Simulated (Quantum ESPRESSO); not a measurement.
## Energy of Nb along an even scaling of the cell

System: Nb (1 atom in the cell).
Method: Kohn-Sham DFT of a periodic cell, LDA, PseudoDojo 0.4.1 SR LDA standard, no spin polarisation (Quantum ESPRESSO 7.5).

The 7 runs differ only in the geometry, by an even scaling of the cell at fixed fractional positions. The structure derives from an entry of the Crystallography Open Database.

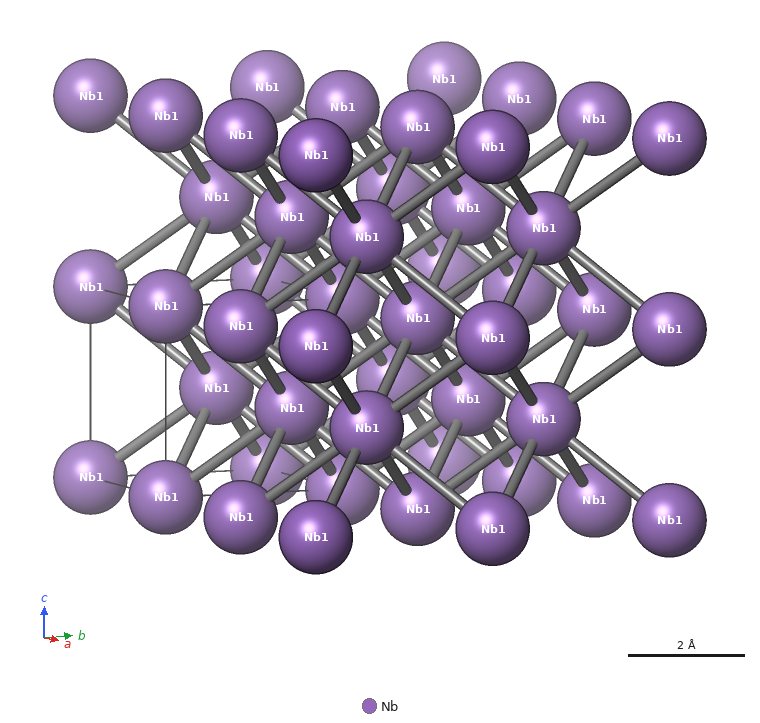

Figure 1. The structure of run 4 (ball-and-stick view of the cell 2 times as large as that of the calculation, set on its symmetry axes, repeated 3 × 2 × 2, seen slightly off an axis; atoms are numbered from 1 in the order of the input).

## Input of run 4
```
&CONTROL
  calculation = 'scf'
  prefix = 'pwscf'
  outdir = './tmp'
  pseudo_dir = './pseudo'
  tprnfor = .true.
  tstress = .true.
  disk_io = 'nowf'
/
&SYSTEM
  ibrav = 0
  nat = 1
  ntyp = 1
  ecutwfc = 82
  nbnd = 12
  occupations = 'smearing'
  smearing = 'fd'
  degauss = 0.00367493
/
&ELECTRONS
  conv_thr = 2d-10
  electron_maxstep = 120
  mixing_beta = 0.5
/
ATOMIC_SPECIES
Nb    92.9064 Nb.upf
CELL_PARAMETERS angstrom
  -1.6639500000    1.6639500000    1.6639500000
   1.6639500000   -1.6639500000    1.6639500000
   1.6639500000    1.6639500000   -1.6639500000
ATOMIC_POSITIONS crystal
Nb     0.0000000000    0.0000000000    0.0000000000
K_POINTS automatic
11 11 11 0 0 0
```

Command:
```bash
OMP_NUM_THREADS=1 pw.x -in pw.in > pw.out
```

Lattice vectors (Å) and fractional positions of run 4:
```
  -1.663950    1.663950    1.663950
   1.663950   -1.663950    1.663950
   1.663950    1.663950   -1.663950
Nb  0.000000  0.000000  0.000000
```

Run 2 differs from it as follows:
```diff
-  -1.6639500000    1.6639500000    1.6639500000
-   1.6639500000   -1.6639500000    1.6639500000
-   1.6639500000    1.6639500000   -1.6639500000
+  -1.6414614324    1.6414614324    1.6414614324
+   1.6414614324   -1.6414614324    1.6414614324
+   1.6414614324    1.6414614324   -1.6414614324
```

## Results, with one run withheld

| run | volume per atom (Å³) | free energy per atom, from the lowest run given (meV) | pressure (GPa) |
| --- | --- | --- | --- |
| 1 | 17.322 | 0.00 | −1.18 |
| 2 | 17.691 | ? | ? |
| 3 | 18.060 | 21.95 | −8.27 |
| 4 | 18.428 | 44.49 | −11.38 |
| 5 | 18.797 | 73.87 | −14.22 |
| 6 | 19.165 | 109.49 | −16.81 |
| 7 | 19.534 | 150.76 | −19.14 |

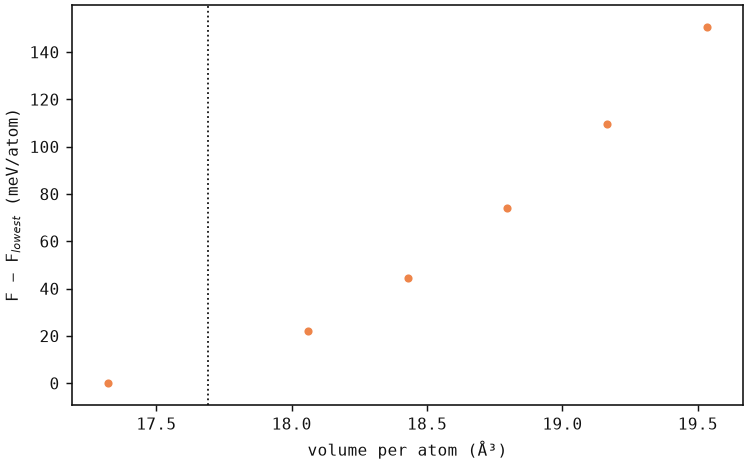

Figure 2. Free energy per atom of the runs given; the dotted line marks run 2.

Estimate the energy of run 2 from the others.

A cubic polynomial in V^(−2/3) (the Birch–Murnaghan form), fitted to the 6 runs given, misses them by at most 0.04 meV per atom. With x = V^(−2/3) − 0.14282 Å⁻², it reads F = 51.766 − 14730 x + 1.0557e+06 x² − 2.0463e+06 x³ (meV per atom). At run 2 it gives 6.85 meV per atom, and the run itself gives 6.90. The slope of the fit gives a pressure −dF/dV of −4.82 GPa there, and the run prints −4.88 GPa. The two needn't agree exactly: the fit is approximate, and the printed stress carries an error of its own. The fit has no minimum inside this range.

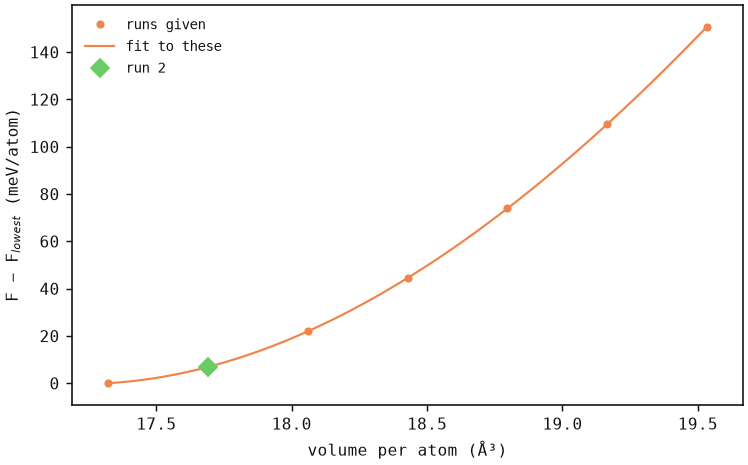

Figure 3. The fit and the withheld run.

## Some lines of the output (run 2)
```
[...]
     unit-cell volume          =     119.3847 (a.u.)^3
     number of k points=    56  Fermi-Dirac smearing, width (Ry)=  0.0037
     total energy              =    -124.68008561 Ry
     total energy              =    -124.69083512 Ry
     total energy              =    -124.69102753 Ry
     total energy              =    -124.69104543 Ry
     total energy              =    -124.69104710 Ry
     total energy              =    -124.69104711 Ry
     the Fermi energy is    18.0429 ev
!    total energy              =    -124.69104711 Ry
     The total energy is F=E-TS. E is the sum of the following terms:
     Computing stress (Cartesian axis) and pressure
          total   stress  (Ry/bohr**3)                   (kbar)     P=      -48.77
```

Time and hardware: 7 timed runs behind this (LDA single point) took 6.3 to 7.2 s of wall time each (median 6.8 s), on one thread of Arm Neoverse V2. The hosts were shared with other jobs.
